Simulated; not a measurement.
# SrCo$_{2}$As$_{2}$: single-point calculation (part 1 of 2)

System: SrCo$_{2}$As$_{2}$ (I4/mmm, 10 atoms in the cell).
Method: DFT r2SCAN, scalar-relativistic, plane waves, PAW, spin-polarised.

The structure derives from a Materials Project entry. Figures and captions count atoms from 1; the log counts them from 0 in places.

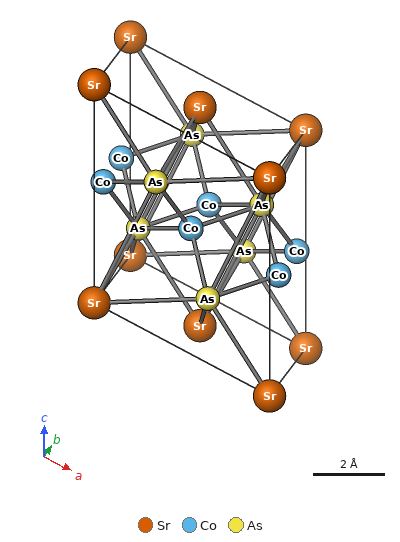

Figure 1. The structure as given in the input (ball-and-stick view of the reduced cell, seen slightly off an axis).

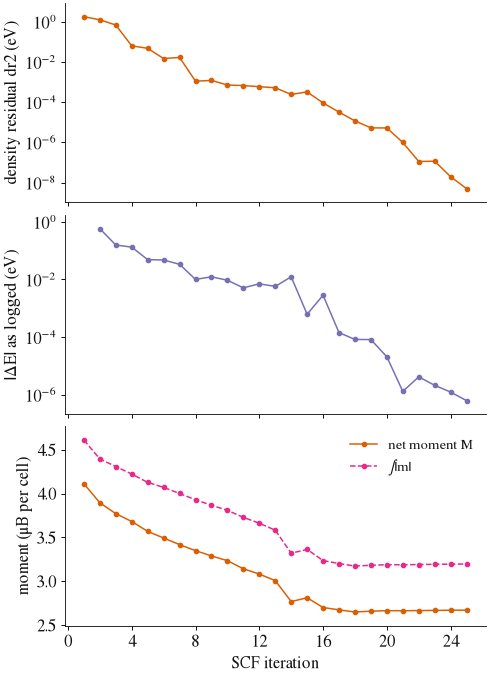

Figure 2. Convergence of the self-consistent field: density residual dr2, size of the energy change and magnetic moment against the SCF iteration. The residual falls almost steadily, with no more than small rises. The net moment goes from 4.1 to 2.7 μB per cell.

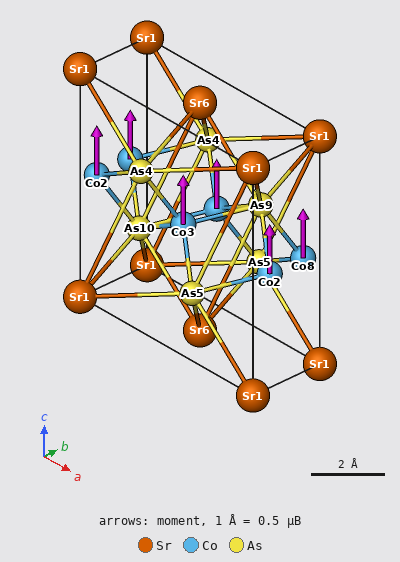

Figure 3. Magnetic moments of the sites as pink arrows (ball-and-stick view of the reduced cell, seen slightly off an axis; atoms are numbered from 1 in the order of the input); small moments hardly show. The run is collinear, so the axis drawn is arbitrary. Site moments: all 4 Co atoms (0.70 μB). They are counted near the atoms and needn't add up to the moment of the cell.

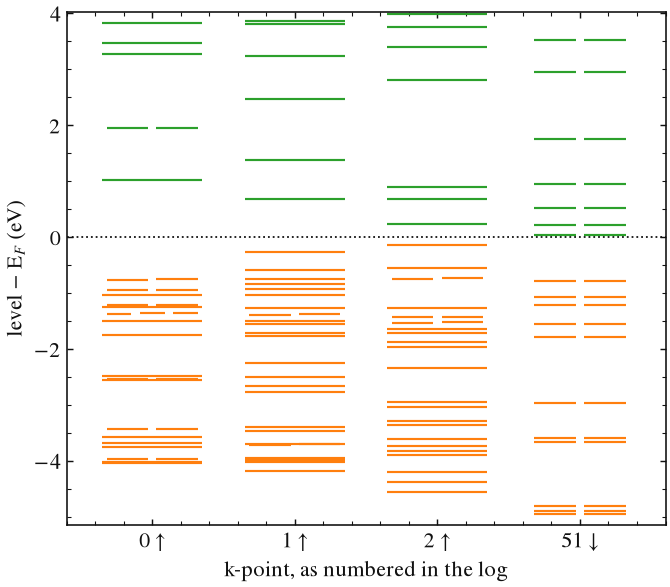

Figure 4. Kohn–Sham levels near the Fermi level (dotted) at the few k-points that the log prints; levels within 0.02 eV of each other stand side by side. The system is metallic on the full mesh.

The input and output of the run follow.

**Input**
```yaml
crystal:
  lattice:
    - [1.9898408276, -1.9898408276, -5.7109766529]
    - [1.9898408276, -1.9898408276, 5.7109766529]
    - [-3.9796816552, -3.9796816552, 0.0]
  atoms:
    - { symbol: Sr, position: [0.0, 0.0, 0.0] }
    - { symbol: Co, position: [-0.5, 0.0, -0.25], spin: 1.5 }
    - { symbol: Co, position: [0.0, 0.5, -0.25], spin: 1.5 }
    - { symbol: As, position: [-0.3519589319, 0.3519589319, 0.0] }
    - { symbol: As, position: [-0.6480410681, 0.6480410681, 0.0] }
    - { symbol: Sr, position: [0.5, 0.5, 0.5] }
    - { symbol: Co, position: [0.0, 0.5, 0.25], spin: 1.5 }
    - { symbol: Co, position: [0.5, 1.0, 0.25], spin: 1.5 }
    - { symbol: As, position: [0.1480410681, 0.8519589319, 0.5] }
    - { symbol: As, position: [-0.1480410681, 1.1480410681, 0.5] }
basis:
  ecutwfc: 500
  ecutrho_ratio: 4
kpoints:
  mp_grid: { grid: [6, 6, 6] }
hamiltonian:
  xc: r2scan
scf:
  occupations: { method: gaussian, width: 0.05 }
  lower_state_search: "off"
output:
  forces: true
  stress: true
  eigenvalues: true
  populations: true
magnetization:
  spin_polarized: true
```

Run as:
```bash
dft run input.yaml --threads 4 --pin off --max-ram 10240MiB --backend cpu --events-out ev --progress --plain --runs-dir out
```

**What the program printed**
```
Engine: dft, x86_64-unknown-linux-gnu
Pseudopotentials: kind: paw
Pseudopotential: Sr, paw, valence charge 10, recommended cutoff 500 eV (meta_gga), Sr.paw
Pseudopotential: Co, paw, valence charge 17, recommended cutoff 500 eV (meta_gga), Co.paw
Pseudopotential: As, paw, valence charge 15, recommended cutoff 500 eV (meta_gga), As.paw
Functional definition: r2SCAN
  parameter k0 = 0.174
  parameter k1 = 0.065
  parameter a1 = 4.9479
  exchange = r2scan_x(k0 = k0, k1 = k1, a1 = a1)
  correlation = r2scan_c
Crystal: 10 atoms, lattice volume = 180.899 Å³
Basis set: ecut = 500 eV, 4655 PW (Γ), exchange–correlation on 192×192×180 points (64 copies of the dense FFT grid, shifted against one another)
Bands: 93, of which v1, the nominal top of the filled ones, is band 74 counted from 1 (73 counted from 0)
Symmetry: 16 space group operations
Space group: I4/mmm (ITA 139), of the structure as read, at distance tolerance 5.7e-5 Å
Magnetic group: BNS 139.531 (UNI 1191), of the structure as read, at distance tolerance 5.7e-5 Å
k-points: 52 of 216
Non-local potential: Sr, projectors of the file, l = 0: 3, l = 1: 2, l = 2: 2
Non-local potential: Co, projectors of the file, l = 0: 3, l = 1: 2, l = 2: 3, l = 3: 1
Non-local potential: As, projectors of the file, l = 0: 2, l = 1: 2, l = 2: 3, l = 3: 1
PAW form: soft (Blöchl's): semilocal exchange-correlation on the pseudo side does not see the compensation charge
PAW frozen core: Sr, regenerated for the run's functional (the file was generated under x = pbe(κ = 0.804, μ = 0.2195149727645171), c = pbe(β = 0.06672455060314922))
PAW frozen core: Co, regenerated for the run's functional (the file was generated under x = pbe(κ = 0.804, μ = 0.2195149727645171), c = pbe(β = 0.06672455060314922))
PAW frozen core: As, regenerated for the run's functional (the file was generated under x = pbe(κ = 0.804, μ = 0.2195149727645171), c = pbe(β = 0.06672455060314922))
PAW one-centre angular grid: Sr, 302 points (default); XC on 160 Gauss nodes
PAW one-centre angular grid: Co, 590 points (default); XC on 160 Gauss nodes
PAW one-centre angular grid: As, 590 points (default); XC on 160 Gauss nodes
Initial density: superposition of atomic densities (chi_scale 0.1, normalization cell, long waves kept (reshape's long-wave potential 0.01 eV rms))
Starting moments: Σ|m| = 6 μB on 4 of 10 sites
Initial wavefunctions: pseudopotential atomic-orbital guess
Functional: x = r2scan, c = r2scan; τ floored in thin density (d = 2e-4 eV/Å³)
iter 1 solved again at ethr=1.16e-3 eV; its pass at ethr=3.10e-3 eV (dr2=1.72e0 eV) is discarded
```

Run time: the r2SCAN single point behind this (10 atoms in its input) took 1.9 min of wall time on 4 threads of Intel Xeon Platinum 8488C (Sapphire Rapids), with a peak memory of 2.2 GiB. The host was shared, and the program was a development build.
